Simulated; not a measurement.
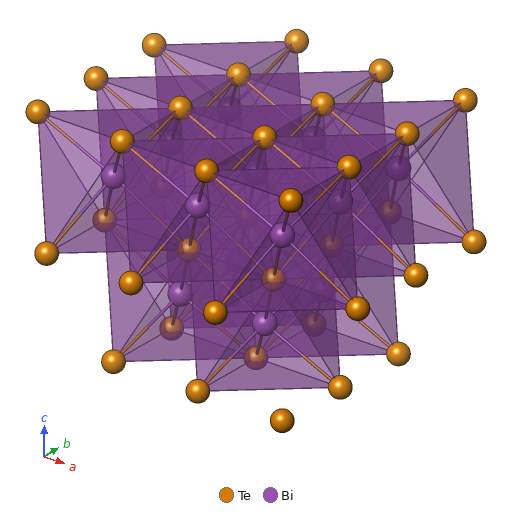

System: Bi₂Te₃ (a slab or sheet, periodic in two directions). The picture shows the slab (repeated in the plane, vacuum cut away).

Starting cell:
```
CELL_PARAMETERS angstrom
4.34974 0.00000 0.00000
-2.17487 3.76698 0.00000
0.00000 0.00000 41.03016
ATOMIC_POSITIONS crystal
Te 0.00000 0.00000 0.40770
Bi 0.33333 0.66667 0.45019
Te 0.66667 0.33333 0.50000
Bi 0.00000 0.00000 0.54981
Te 0.33333 0.66667 0.59230
```

Calculation: a free-standing sheet in an external electric field along +c, atoms held, the sheet is isolated along c, plane waves with PAW datasets, Γ-centred k mesh. Level: PBE with D3(BJ), no spin polarisation.

```tsv
setting	value
wave cutoff	420 eV
k mesh	6×6×1
occupations	Gaussian
smearing width	0.02 eV
cell kind	slab
boundary	isolated
```

Describe the result: the energy change against field along the normal. The field along the normal takes the values −0.20, 0.00, 0.10, 0.20, 0.35 V/Å.

A parabola through the points at small field, E = −pF − αF²/2, gives a polarisability α of 0.9 e·Å²/V per cell and a dipole p of 0.000 e·Å, zero within the fit. Among the computed points the energy change is highest at 0.00 V/Å and falls on both sides, to −18.06 meV/cell at −0.20 V/Å and −55.33 meV/cell at 0.35 V/Å, as the field polarises the system.

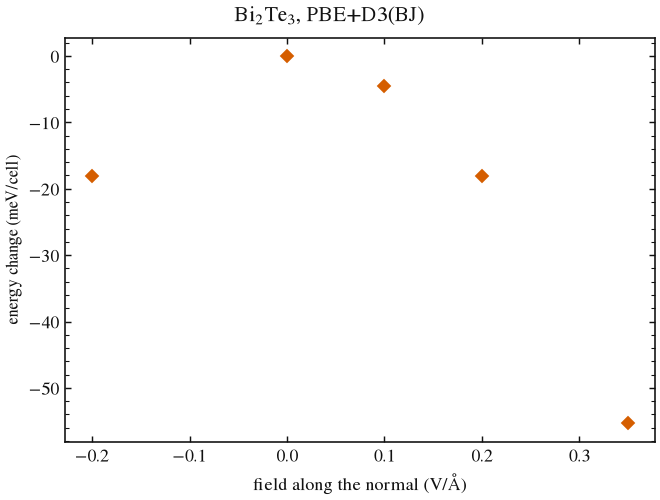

Timing: 4 timed runs behind this (PBE+D3(BJ) single point; inputs of 5 atoms) took 25 to 31 s of wall time each, on 4 threads of Arm Neoverse V1. Launch command: `dft run input.yaml --threads 4 --pin off --max-ram 10240MiB --backend cpu --events-out ev --progress --plain --runs-dir out`. The hosts were shared with other jobs. The program was a development build.
